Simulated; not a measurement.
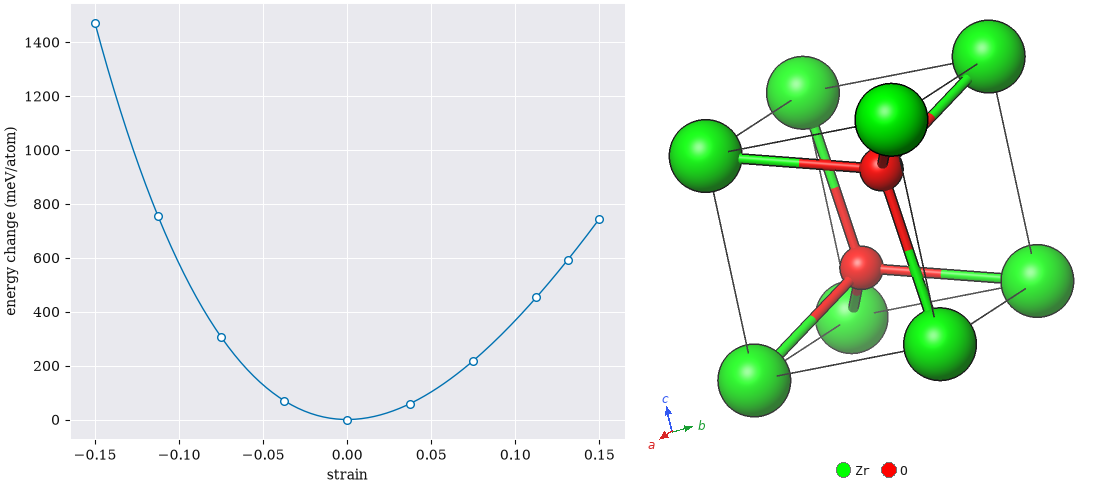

The plot gives the computed energy change against strain for ZrO₂, space group Fm-3m (No. 225). The cell is drawn beside the plot.

Structure:
```yaml
crystal:
  lattice:
    - [0.00000, 2.54472, 2.54472]
    - [2.54472, 0.00000, 2.54472]
    - [2.54472, 2.54472, 0.00000]
  atoms:
    - { symbol: Zr, position: [0.00000, 0.00000, 0.00000] }
    - { symbol: O, position: [0.25000, 0.25000, 0.25000] }
    - { symbol: O, position: [0.75000, 0.75000, 0.75000] }
```

Calculation: homogeneous strain of a crystal along one Voigt pattern with engineering shear, fractional coordinates fixed, by plane-wave density functional theory with PAW datasets, free energies less that of the undisturbed cell, pressure positive in compression; scalar-relativistic. Level: r2SCAN, no spin polarisation.

- wave cutoff: 500 eV
- k mesh: 8×8×8
- occupations: Gaussian
- smearing width: 0.05 eV
- k shift: (0, 0, 0) (mesh steps)
- start: relaxed
- strain pattern: (1, 1, 0, 0, 0, 0) (xx yy zz yz xz xy with engineering shear)

From this curve and the settings, what does the calculation give for the tensile stress summed over the strain pattern, pressure and gap on the k mesh at the same points?

The tensile stress summed over the strain pattern rises from −399 GPa at strain −0.1500 to 106 GPa at 0.1500, and changes sign near 0.000. The pressure falls from 162 GPa at strain −0.1500 to −39 GPa at 0.1500, and changes sign near 0.000. The gap on the k mesh stays open and runs from 1.610 eV at strain −0.1500 to 1.600 eV at 0.1500, with its largest value, 3.886 eV, at 0.0000.

```
 strain  tensile stress summed over the strain pattern (GPa)  pressure (GPa)  gap on the k mesh (eV)
-0.1500                                                 -399             162                   1.610
-0.1125                                                 -251             100                   2.581
-0.0750                                                 -140              55                   3.274
-0.0375                                                  -59              23                   3.701
 0.0000                                                    0               0                   3.886
 0.0375                                                   43             -16                   3.234
 0.0750                                                   73             -27                   2.637
 0.1125                                                   93             -34                   2.093
 0.1312                                                  100             -37                   1.841
 0.1500                                                  106             -39                   1.600
```

Cost: 10 of the runs behind this (r2SCAN single point; inputs of 3 atoms) needed 3.2 to 13 s of wall time each (median 9.5 s), on 1 to 2 threads of Intel Xeon at 2.5 GHz (Skylake/Cascade Lake). Launch command of the longest: `dft run input.yaml --threads 1 --pin off --max-ram 2560MiB --backend cpu --events-out ev --progress --plain --runs-dir out`. The hosts were shared, and the program was a development build.
